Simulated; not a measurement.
# Run report: AlClO, single-point calculation

System: AlClO (6 atoms in the cell).
Method: DFT, PBEsol, plane waves, PAW, no spin polarisation.

The structure derives from an entry of the Crystallography Open Database. Some settings of this run were made unusual or wrong on purpose. The geometry comes from this level: r2scan-rvv10.

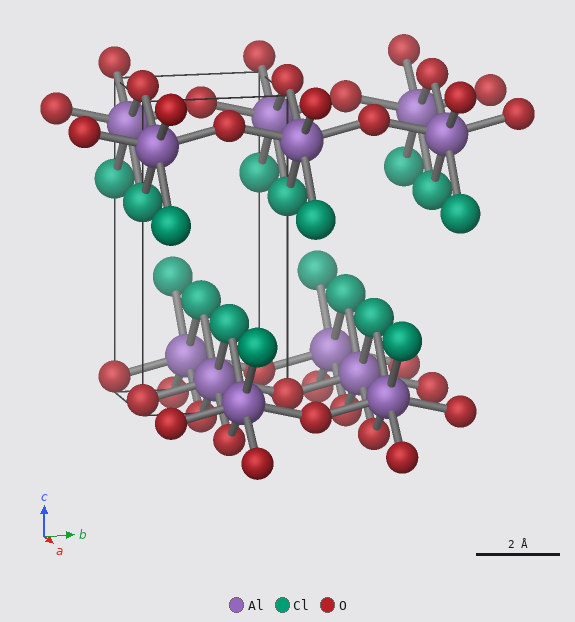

*The structure as given in the input (ball-and-stick view of the cell of the calculation, repeated 2 × 2 × 1, seen slightly off an axis; bonded neighbours outside the cell are drawn too).*

Near neighbours in the crystal (not all of them lie inside the picture): Al has 2 Cl at 2.29 Å and 4 O at 1.86 to 1.98 Å; Cl has 2 Al at 2.29 Å; O has 4 Al at 1.86 to 1.98 Å.

### Input
```yaml
crystal:
  lattice:
    - [3.1425606956, 0.0, 0.0]
    - [0.0, 3.6107842415, 0.0]
    - [0.0, 0.0, 7.7840552451]
  atoms:
    - { symbol: Al, position: [0.0, 0.5, 0.1056053822] }
    - { symbol: Al, position: [0.5, 0.0, 0.8943946178] }
    - { symbol: Cl, position: [0.5, 0.5, 0.3204273131] }
    - { symbol: Cl, position: [0.0, 0.0, 0.6795726869] }
    - { symbol: O, position: [0.5, 0.5, 0.9504062036] }
    - { symbol: O, position: [0.0, 0.0, 0.0495937964] }
kpoints:
  mp_grid: { grid: [1, 1, 1] }
hamiltonian:
  xc: pbesol
scf:
  occupations: { method: fixed }
output:
  optics:
    e_range: [2, 20]
    de: 0.1
    sigma: 0.15
    scissors: 1.5
    scheme: fermi_dirac
    bands: { spectra_wanted_up_to: 20 }
```

Run on 2 threads of AMD EPYC (Zen 3), 288 GiB of memory available, shared host.

Launch command:
```bash
dft run input.yaml --threads 2 --pin off --max-ram 20275MiB --backend cpu --events-out ev --progress --plain --runs-dir out
```

### Output
```
Engine: dft, x86_64-unknown-linux-gnu
Pseudopotentials: kind: paw
Pseudopotential: Al, paw, valence charge 3, recommended cutoff 420 eV (normal), Al.paw
Pseudopotential: Cl, paw, valence charge 7, recommended cutoff 420 eV (normal), Cl.paw
Pseudopotential: O, paw, valence charge 6, recommended cutoff 420 eV (normal), O.paw
Functional definition: PBEsol
  exchange = pbesol_x
  correlation = pbesol_c
Crystal: 6 atoms, lattice volume = 88.327 Å³
Basis set: ecut = 420 eV, 1717 PW (Γ)
Bands: 22, of which v1, the nominal top of the filled ones, is band 16 counted from 1 (15 counted from 0)
Symmetry: 8 space group operations
Space group: Pmmn (ITA 59), of the structure as read, at distance tolerance 4.5e-5 Å
k-points: 1
Non-local potential: Al, projectors of the file, l = 0: 2, l = 1: 2, l = 2: 1
Non-local potential: Cl, projectors of the file, l = 0: 2, l = 1: 2, l = 2: 2
Non-local potential: O, projectors of the file, l = 0: 2, l = 1: 2, l = 2: 1
PAW form: soft (Blöchl's): semilocal exchange-correlation on the pseudo side does not see the compensation charge
PAW frozen core: Al, regenerated for the run's functional, and the local potential with it (the file was generated under x = pbe(κ = 0.804, μ = 0.2195149727645171), c = pbe(β = 0.06672455060314922))
PAW frozen core: Cl, regenerated for the run's functional, and the local potential with it (the file was generated under x = pbe(κ = 0.804, μ = 0.2195149727645171), c = pbe(β = 0.06672455060314922))
PAW frozen core: O, regenerated for the run's functional, and the local potential with it (the file was generated under x = pbe(κ = 0.804, μ = 0.2195149727645171), c = pbe(β = 0.06672455060314922))
PAW one-centre angular grid: Al, 110 points (default); XC on 64 Gauss nodes
PAW one-centre angular grid: Cl, 110 points (default); XC on 64 Gauss nodes
PAW one-centre angular grid: O, 110 points (default); XC on 64 Gauss nodes
Initial density: superposition of atomic densities (neutral atoms: chi_scale 0, normalization atom), corrected by the library's trained network
Initial wavefunctions: pseudopotential atomic-orbital guess
Functional: x = pbesol(κ = 0.804, μ = 0.12345679012345678), c = pbesol(β = 0.046)
SCF iter   1: F=—  HF=-4291.817052 eV  |F-HF|=—  |Δ(HF+E_count)|=         —  Δρ=3.65e-2  dr2=7.49e-1  ethr=1.77e-3  ⟨swp⟩=5.0  Hψ=101  notcnv=0  defer=3
preconditioner: auto → none  [insulator: Δε(μ)=5.920 eV  Ē_g=13.583 eV  n_scr=16 (ndim 8)  ℏωp=22.4 eV  f_vac=0.033  ε∞_Penn≈3.7]
SCF iter   2: F=—  HF=-4291.724841 eV  |F-HF|=—  |Δ(HF+E_count)|=   9.22e-2  Δρ=1.64e-2  dr2=1.14e-1  ethr=1.77e-3  ⟨swp⟩=2.0  Hψ=44  notcnv=0  defer=4
SCF iter   3: F=—  HF=-4291.757800 eV  |F-HF|=—  |Δ(HF+E_count)|=   3.30e-2  Δρ=6.17e-3  dr2=2.67e-2  ethr=3.55e-4  ⟨swp⟩=2.0  Hψ=34  notcnv=0  defer=4
SCF iter   4: F=—  HF=-4291.768003 eV  |F-HF|=—  |Δ(HF+E_count)|=   1.02e-2  Δρ=1.80e-3  dr2=5.91e-3  ethr=8.34e-5  ⟨swp⟩=3.0  Hψ=49  notcnv=0  defer=4
SCF iter   5: F=—  HF=-4291.767499 eV  |F-HF|=—  |Δ(HF+E_count)|=   5.04e-4  Δρ=6.85e-4  dr2=5.29e-4  ethr=1.85e-5  ⟨swp⟩=2.0  Hψ=41  notcnv=0  defer=4
SCF iter   6: F=—  HF=-4291.767482 eV  |F-HF|=—  |Δ(HF+E_count)|=   1.79e-5  Δρ=2.09e-4  dr2=2.27e-5  ethr=1.65e-6  ⟨swp⟩=2.0  Hψ=34  notcnv=0  defer=4
SCF iter   7: F=—  HF=-4291.767496 eV  |F-HF|=—  |Δ(HF+E_count)|=   1.40e-5  Δρ=4.50e-5  dr2=6.04e-7  ethr=7.09e-8  ⟨swp⟩=2.0  Hψ=36  notcnv=0  defer=4
SCF iter   8: F=—  HF=-4291.767511 eV  |F-HF|=—  |Δ(HF+E_count)|=   1.58e-5  Δρ=6.39e-6  dr2=1.64e-8  ethr=1.89e-9  ⟨swp⟩=2.0  Hψ=35  notcnv=0  defer=2
SCF iter   9: F=—  HF=-4291.767511 eV  |F-HF|=—  |Δ(HF+E_count)|=   2.35e-8  Δρ=8.51e-7  dr2=3.00e-10  ethr=5.11e-11  ⟨swp⟩=2.0  Hψ=36  notcnv=0  defer=2
SCF iter  10: F=-4291.767511 eV  HF=-4291.767511 eV  |F-HF|=3.64e-12  |Δ(HF+E_count)|=  3.58e-10  Δρ=1.20e-7  dr2=7.69e-12  ethr=1.00e-12  ⟨swp⟩=12.0  Hψ=165  notcnv=0
SCF 1 converged in 10 iterations: F = -4291.767511 eV  dr2 = 7.69e-12
  greatest PAW one-centre occupation: 0.876 electrons in one spin orbital (limit 2), on the Cl atom at site 3 (counted from 0), in its partial waves of l = 0
```

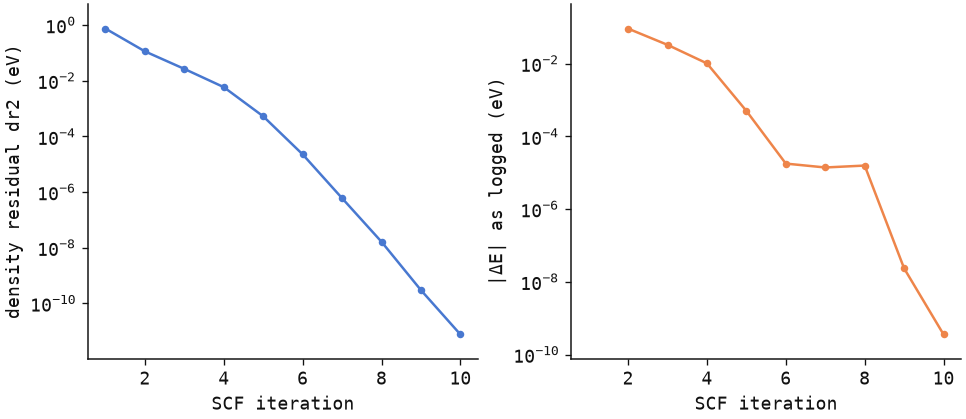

*Convergence of the self-consistent field: density residual dr2 and size of the energy change against the SCF iteration.*

The residual falls at every step.

```
NSCF: frozen V_eff on 1 k-points
Optics k sum: 0 of 1 k-points
Optics k sum: 1 of 1 k-points
Optics k sum: 0 of 1 k-points
Optics k sum: 1 of 1 k-points
Optics k sum: 0 of 1 k-points
Optics k sum: 1 of 1 k-points
NSCF: frozen V_eff on 1 k-points
Optics k sum: 0 of 1 k-points
Optics k sum: 1 of 1 k-points
Optics k sum: 0 of 1 k-points
Optics k sum: 1 of 1 k-points
Optics k sum: 0 of 1 k-points
Optics k sum: 1 of 1 k-points
NSCF: frozen V_eff on 1 k-points
Optics k sum: 0 of 1 k-points
Optics k sum: 1 of 1 k-points
Optics k sum: 0 of 1 k-points
Optics k sum: 1 of 1 k-points
WARN: output.optics: on 40 of the rows wanted, those up to 20.000 eV, the energy-loss function is not bounded in the bands left out, and is left empty along some axis. In full: what the bands over the 69 summed would add to eps1, eps2 and the energy-loss function is held between a lower and an upper bound (10 Lanczos steps). eps1, eps2 and their loss function (loss_summed_bands) are given on every row as the summed bands alone make them. Along an axis, on a row where the two bounds hold the loss function to about 1 % of the greater of itself and 0.5 % of |1/eps|, its cell (loss_completed) is given, with the completed eps1 and eps2 that it is formed of (a cell that is left empty reads nan in the table and null in the record). The two bounds hold it so along every axis on 141 of the 181 rows up to 20.000 eV; on the other 40, the lowest at 16.100 eV, those cells are left empty along some axis; the steps ended with no row wanted left that a further step could bound, as where the summed bands' own error is too great, or, of a sum inside the cells of its k-points, where these part, or are assumed to part, too far in what the bands left out add (a denser output.optics.nscf_kmesh narrows that). The run works to bound the rows up to 20.000 eV and no higher ones: a peak of the loss function over that energy may be left empty with no warning. To have the run work for it, set output.optics.bands.spectra_wanted_up_to to a higher energy. To bound the rows up to 20.000 eV, whichever of them the table shows (the first pass's bands fell short of that, or broke a premise of the two bounds), the run solved the spectra's band pass at 56, 62 and 69 bands: the last count reaches them. perfect_screening_sum, loss_f_sum_n_eff and, beside carriers, perfect_screening_limit are those of loss_summed_bands: over the bounded function the two sums would run over rows that are not all bounded, and lack what the bands left out lay past the top of the energy grid. Bounded is said of the bands left out alone, which are those that the basis at basis.ecutwfc holds: it says nothing of that cutoff, of the k-point mesh, of what the sum inside its cells errs by (eps2_relative_error), of the factors of all_electron_strengths, nor of how far the SCF is converged. The bands left out are taken at the k-points, and what their mean over the points' cells stands off that by is in neither bound: what is assumed of it, which the test of a row counts in, is 0.49 % of |eps| at the most among the values given; a lone k-point or star has no spread of its own, and two or three are taken to part by no less than one; an output.optics.nscf_kmesh whose points fall into four stars or more gives its own (unshifted, two points a side of a simple cubic cell, which gave two of 64 atoms their empty rows back, and three of a face- or body-centred one)
SCF converged after 10 iterations
Free energy (F): -4291.767511 eV
Harris-Foulkes:  -4291.767511 eV  (|F-HF|=3.64e-12)
Internal energy: -4291.767511 eV  (E = F + TS)
E sigma→0 (E₀):  -4291.767511 eV
Fermi energy:    4.258942 eV
--- Per-component energies (eV) ---
  E_band       = -37.515084
  E_kinetic    = 755.570780
  E_local      = -1729.161517  (includes V_loc(G=0)·N_el)
  E_nonlocal   = 173.026534
  E_hartree    = 668.612287
  E_xc         = -442.283810
  E_vxc        = -496.020277  (∫ρ·V_xc dr)
  E_paw        = -2502.116343  (= ΣΔE_a)
  E_vpaw       = -78.160518  (= ΣTr[D̂ρ^β])
  E_aug_tail   = 0.005345  (compensation charges beyond the density's cutoff)
  E_ewald      = -1215.686505
  E_core_change = 0.265718  (= ΣΔE_core)
  E_smearing   = -0.000000  (= −TS)
  E_closure    = 0.000000  (closes the sum)
  Σ components = -4291.767511   (vs F -4291.767511, Δ=0.00e0)
--- Band table (eV) ---
  k-point 0: bands = ["-14.7661", "-11.9258", "-9.3997", "-9.3817", "-1.7683", "-0.7252", "0.3067", "0.9749", "1.8784", "2.3067", "3.5820", "3.7187", "3.9730", "4.0795", "4.1305", "4.2589", "9.9581", "11.0815", "11.9673", "13.0717", "14.1221", "14.1375"]
```

### What the run reported

| quantity | value |
| --- | --- |
| outcome | converged |
| space group (tolerance 0.01 Å) | Pmmn (59) |
| electrons treated | 32 |
| free energy | −4291.7675 eV |
| Fermi energy | 4.259 eV |
| gap on the k-point mesh | 5.70 eV |
| wall time | 10 s (CPU time 16 s) |
| peak memory | 0.65 GiB |

### Diagnosis

Some settings of this run were drawn to be unusual or wrong. It converged; results that depend on the unusual settings are not reference values.
